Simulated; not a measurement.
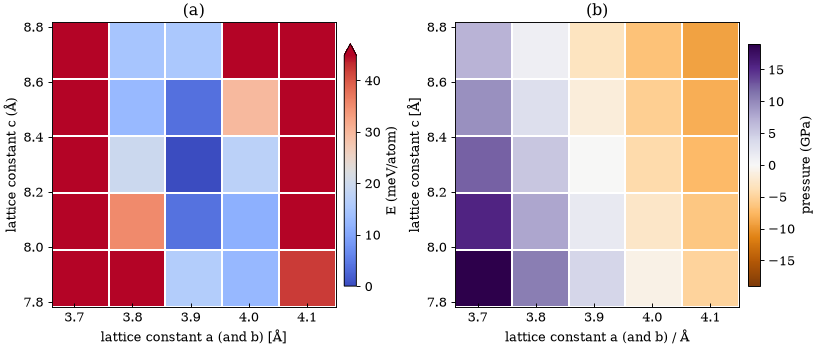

BiBrO (P4/nmm, No. 129; 6 atoms in the cell). The energy is mapped over the lattice constants a and c of the conventional cell. First axis: lattice constant a (and b). Second axis: lattice constant c. Nothing is relaxed (fractional coordinates fixed). The grid has 5 × 5 points. Points are written as (first, second). All energies are given in meV/atom relative to the lowest grid point. These are results of DFT PBEsol, scalar-relativistic, plane waves, PAW, not measurements. Settings: cutoff 520 eV, k-mesh 8×8×4 in the order of the run's cell vectors, gaussian smearing 0.05 eV, no spin polarisation.

Panel (a) is the energy; panel (b) is the computed pressure, in GPa.

Drawn: one coloured cell a grid point, one colour for all values above the top of the scale.

> How does the pressure vary over the map, and what is it at the lowest grid point?

It runs from −9.2 GPa at (4.101 Å, 8.713 Å) to 19.0 GPa at (3.710 Å, 7.883 Å). At the lowest grid point, (3.905 Å, 8.298 Å), it is 0.0 GPa.

The run behind this (6 atoms in its input) took 5.7 min (wall time) on 2 threads of Arm Neoverse N1. Command: `dft run input.yaml --threads 2 --pin off --max-ram 4096MiB --backend cpu --events-out ev --progress --plain --runs-dir out`. The host was shared with other jobs. The program was a development build.
